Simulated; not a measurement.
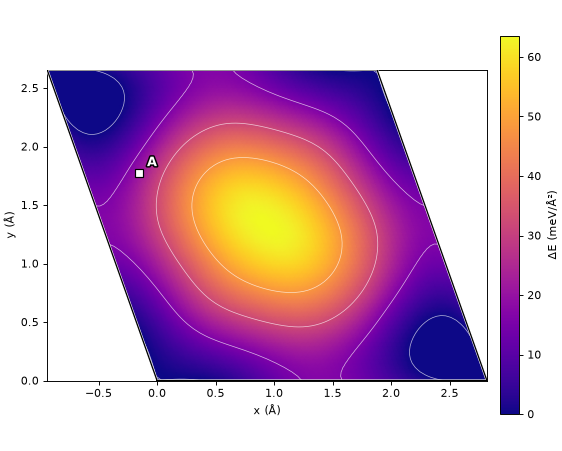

Ti (Im-3m, No. 229; 4 atoms in the cell). Gamma surface: rigid slide across a plane, one fault a cell; the plane is (0 1 1) of the conventional cell. Places are given modulo a cell vector. The map is drawn in real space over the plane of the slide. Nothing is relaxed (rigid halves, spacing across the cut fixed). The grid has 6 × 6 points; 13 points were computed and 23 follow by symmetry. All energies are given in meV/Å² relative to the lowest grid point. Computed with an electronic-structure code, DFT PBE, scalar-relativistic, plane waves, PAW. Settings: cutoff 520 eV, k-mesh 16×16×5 in the order of the run's cell vectors, gaussian smearing 0.15 eV, no spin polarisation.

In the figure: a smooth colour map with a few white contour lines, the outline of one cell of the plane, the point A. Between grid points the surface is interpolated.

### Is A at rest? If not, where is it pushed?

A, at (1/6, 4/6) of the cell vectors, is not a stationary point. The computed force is 0.41 eV/Å in the plane, pointing up and left in the picture (components −0.37 and 0.18 eV/Å, for the cell of 7.49 Å², or 54 meV/Å² for each Å).

PAW datasets: the set soft_1.

Time and hardware: the run behind this (4 atoms in its input) took 11 min on 2 threads of Arm Neoverse V1. The command was `dft run input.yaml --threads 2 --pin off --max-ram 4096MiB --backend cpu --events-out ev --progress --plain --runs-dir out`. The host was shared, so the time is rough. The program was a development build.
